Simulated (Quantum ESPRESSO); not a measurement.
Electronic-structure run, with input and output: NiO (part 2 of 2)

The same run, continued: NiO (Fm-3m, 2 atoms in the cell); Kohn-Sham DFT of a periodic cell, HLE16, PseudoDojo 0.4.1 SR PBE standard, spin-polarised (Quantum ESPRESSO 7.5); cutoff 1333.36 eV, 11×11×11 k-mesh, fermi-dirac of 0.05 eV, collinear spins. The structure derives from an entry of the Crystallography Open Database.

Geometry of the input (Å; fractional positions):
```
0.0000  2.0859  2.0859
2.0859  0.0000  2.0859
2.0859  2.0859  0.0000
Ni 0.0000  0.0000  0.0000
O  0.5000  0.5000  0.5000
```

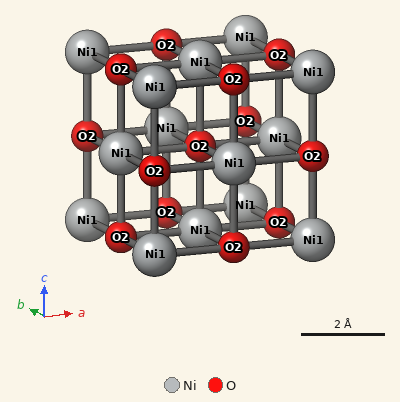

Fig. 1: The structure as given in the input (ball-and-stick view of the cell 4 times as large as that of the calculation, set on its symmetry axes, seen slightly off an axis; atoms are numbered from 1 in the order of the input). An atom can appear more than once, as a periodic image.

Output, continued:
```
        k(   46) = (   0.0000000  -0.2571297   0.3856946), wk =   0.0180316
        k(   47) = (   0.5142595   0.1285649   0.0000000), wk =   0.0180316
        k(   48) = (  -0.1285649  -0.5142595   0.6428243), wk =   0.0360631
        k(   49) = (  -0.0642824  -0.4499770   0.5785419), wk =   0.0360631
        k(   50) = (   0.0000000  -0.3856946   0.5142595), wk =   0.0180316
        k(   51) = (  -0.0642824  -0.5785419   0.7071068), wk =   0.0180316
        k(   52) = (  -0.0000000  -0.5142595   0.6428243), wk =   0.0180316
        k(   53) = (  -0.1928473  -0.4499770   0.7071068), wk =   0.0180316
        k(   54) = (  -0.1285649  -0.3856946   0.6428243), wk =   0.0360631
        k(   55) = (  -0.0642824  -0.4499770   0.7071068), wk =   0.0180316
        k(   56) = (   0.0000000  -0.3856946   0.6428243), wk =   0.0180316

     Dense  grid:    16145 G-vectors     FFT dimensions: (  36,  36,  36)

     WARNING: libxc functional with ID  545 depends
      on external parameters: check the user_guide of
      QE if you need to modify them or to check their
      default values.
     Generating pointlists ...
     new r_m :   0.2917 (alat units)  1.6260 (a.u.) for type    1
     new r_m :   0.2917 (alat units)  1.6260 (a.u.) for type    2

     Initial potential from superposition of free atoms

     starting charge      23.9998, renormalised to      24.0000
     Starting wfcs are   14 randomized atomic wfcs +    8 random wfcs

     Self-consistent Calculation

     iteration #  1     ecut=    98.00 Ry     beta= 0.30
     Davidson diagonalization with overlap
     ethr =  1.00E-02,  avg # of iterations =  6.0

     total energy              =    -381.27631101 Ry
     estimated scf accuracy    <       1.44681871 Ry

     total magnetization       =     0.55 Bohr mag/cell
     absolute magnetization    =     0.55 Bohr mag/cell

     iteration #  2     ecut=    98.00 Ry     beta= 0.30
     Davidson diagonalization with overlap
     ethr =  6.03E-03,  avg # of iterations =  1.2

     total energy              =    -381.45794969 Ry
     estimated scf accuracy    <       0.67550098 Ry

     total magnetization       =     1.80 Bohr mag/cell
     absolute magnetization    =     1.80 Bohr mag/cell

     iteration #  3     ecut=    98.00 Ry     beta= 0.30
     Davidson diagonalization with overlap
     ethr =  2.81E-03,  avg # of iterations =  1.1

     total energy              =    -381.50834373 Ry
     estimated scf accuracy    <       0.06767458 Ry

     total magnetization       =     1.29 Bohr mag/cell
     absolute magnetization    =     1.29 Bohr mag/cell

     iteration #  4     ecut=    98.00 Ry     beta= 0.30
     Davidson diagonalization with overlap
     ethr =  2.82E-04,  avg # of iterations =  2.4

     total energy              =    -381.52331662 Ry
     estimated scf accuracy    <       0.01147038 Ry

     total magnetization       =     1.43 Bohr mag/cell
     absolute magnetization    =     1.43 Bohr mag/cell

     iteration #  5     ecut=    98.00 Ry     beta= 0.30
     Davidson diagonalization with overlap
     ethr =  4.78E-05,  avg # of iterations =  1.9

     total energy              =    -381.53217411 Ry
     estimated scf accuracy    <       0.02731399 Ry

     total magnetization       =     1.84 Bohr mag/cell
     absolute magnetization    =     1.85 Bohr mag/cell

     iteration #  6     ecut=    98.00 Ry     beta= 0.30
     Davidson diagonalization with overlap
     ethr =  4.78E-05,  avg # of iterations =  1.1

     total energy              =    -381.53664782 Ry
     estimated scf accuracy    <       0.01716357 Ry

     total magnetization       =     1.90 Bohr mag/cell
     absolute magnetization    =     1.92 Bohr mag/cell

     iteration #  7     ecut=    98.00 Ry     beta= 0.30
     Davidson diagonalization with overlap
     ethr =  4.78E-05,  avg # of iterations =  2.0

     total energy              =    -381.53982533 Ry
     estimated scf accuracy    <       0.00139789 Ry

     total magnetization       =     1.99 Bohr mag/cell
     absolute magnetization    =     2.05 Bohr mag/cell

     iteration #  8     ecut=    98.00 Ry     beta= 0.30
     Davidson diagonalization with overlap
     ethr =  5.82E-06,  avg # of iterations =  2.9

     total energy              =    -381.54209705 Ry
     estimated scf accuracy    <       0.00121407 Ry

     total magnetization       =     2.00 Bohr mag/cell
     absolute magnetization    =     2.13 Bohr mag/cell

     iteration #  9     ecut=    98.00 Ry     beta= 0.30
     Davidson diagonalization with overlap
     ethr =  5.06E-06,  avg # of iterations =  2.0

     total energy              =    -381.54254305 Ry
     estimated scf accuracy    <       0.00036635 Ry

     total magnetization       =     2.00 Bohr mag/cell
     absolute magnetization    =     2.09 Bohr mag/cell

     iteration # 10     ecut=    98.00 Ry     beta= 0.30
     Davidson diagonalization with overlap
     ethr =  1.53E-06,  avg # of iterations =  1.9

     total energy              =    -381.54262808 Ry
     estimated scf accuracy    <       0.00024446 Ry

     total magnetization       =     2.00 Bohr mag/cell
     absolute magnetization    =     2.12 Bohr mag/cell

     iteration # 11     ecut=    98.00 Ry     beta= 0.30
     Davidson diagonalization with overlap
     ethr =  1.02E-06,  avg # of iterations =  1.0

     total energy              =    -381.54268665 Ry
     estimated scf accuracy    <       0.00018047 Ry

     total magnetization       =     2.00 Bohr mag/cell
     absolute magnetization    =     2.12 Bohr mag/cell

     iteration # 12     ecut=    98.00 Ry     beta= 0.30
     Davidson diagonalization with overlap
     ethr =  7.52E-07,  avg # of iterations =  1.8

     total energy              =    -381.54275624 Ry
     estimated scf accuracy    <       0.00002931 Ry

     total magnetization       =     2.00 Bohr mag/cell
     absolute magnetization    =     2.13 Bohr mag/cell

     iteration # 13     ecut=    98.00 Ry     beta= 0.30
     Davidson diagonalization with overlap
     ethr =  1.22E-07,  avg # of iterations =  1.6

     total energy              =    -381.54276352 Ry
     estimated scf accuracy    <       0.00000317 Ry

     total magnetization       =     2.00 Bohr mag/cell
     absolute magnetization    =     2.14 Bohr mag/cell

     iteration # 14     ecut=    98.00 Ry     beta= 0.30
     Davidson diagonalization with overlap
     ethr =  1.32E-08,  avg # of iterations =  1.7

     total energy              =    -381.54276404 Ry
     estimated scf accuracy    <       0.00000003 Ry

     total magnetization       =     2.00 Bohr mag/cell
     absolute magnetization    =     2.14 Bohr mag/cell

     iteration # 15     ecut=    98.00 Ry     beta= 0.30
     Davidson diagonalization with overlap
     ethr =  1.36E-10,  avg # of iterations =  2.1

     total energy              =    -381.54276410 Ry
     estimated scf accuracy    <       0.00000010 Ry

     total magnetization       =     2.00 Bohr mag/cell
     absolute magnetization    =     2.14 Bohr mag/cell

     iteration # 16     ecut=    98.00 Ry     beta= 0.30
     Davidson diagonalization with overlap
     ethr =  1.36E-10,  avg # of iterations =  2.0

     total energy              =    -381.54276415 Ry
     estimated scf accuracy    <          6.2E-10 Ry

     total magnetization       =     2.00 Bohr mag/cell
     absolute magnetization    =     2.14 Bohr mag/cell

     iteration # 17     ecut=    98.00 Ry     beta= 0.30
     Davidson diagonalization with overlap
     ethr =  2.58E-12,  avg # of iterations =  2.0

     Magnetic moment per site  (integrated on atomic sphere of radius R)
     atom   1 (R=0.292)  charge= 15.8802  magn=  1.5566
     atom   2 (R=0.292)  charge=  5.8662  magn=  0.4910

     End of self-consistent calculation

     Number of k-points >= 100: set verbosity='high' to print the bands.

     the Fermi energy is    10.3746 ev

!    total energy              =    -381.54276415 Ry
     estimated scf accuracy    <          6.5E-11 Ry
     smearing contrib. (-TS)   =      -0.00011330 Ry
     internal energy E=F+TS    =    -381.54265085 Ry

     The total energy is F=E-TS. E is the sum of the following terms:
     one-electron contribution =    -192.03797015 Ry
     hartree contribution      =     115.35072163 Ry
     xc contribution           =     -65.63209483 Ry
     ewald contribution        =    -239.22330751 Ry

     total magnetization       =     2.00 Bohr mag/cell
     absolute magnetization    =     2.14 Bohr mag/cell

     convergence has been achieved in  17 iterations

     Forces acting on atoms (cartesian axes, Ry/au):

     atom    1 type  1   force =     0.00000000   -0.00000000   -0.00000000
     atom    2 type  2   force =    -0.00000000    0.00000000    0.00000000

     Total force =     0.000000     Total SCF correction =     0.000000

     Computing stress (Cartesian axis) and pressure

          total   stress  (Ry/bohr**3)                   (kbar)     P=     -239.92
  -0.00163095   0.00000000   0.00000000         -239.92        0.00        0.00
   0.00000000  -0.00163095   0.00000000            0.00     -239.92        0.00
   0.00000000   0.00000000  -0.00163095            0.00        0.00     -239.92

=------------------------------------------------------------------------------=
   JOB DONE.
=------------------------------------------------------------------------------=
```

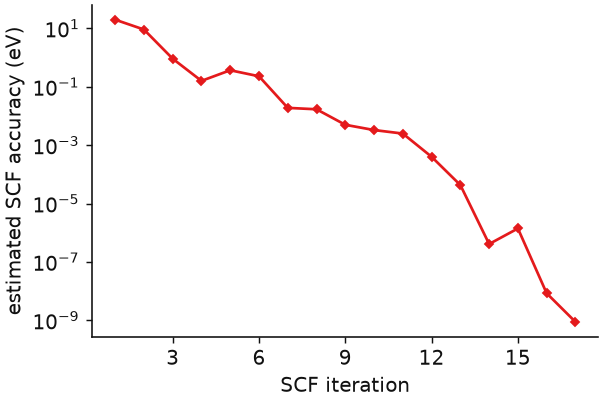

Fig. 2: Convergence of the self-consistent field: estimated SCF accuracy against the iteration. The field takes 17 iterations in all.

The HLE16 band structure behind this (2 atoms in its input) needed 82 s of wall time on one thread of Intel Xeon Platinum 8581C (Emerald Rapids). The host was shared, so the time is rough.
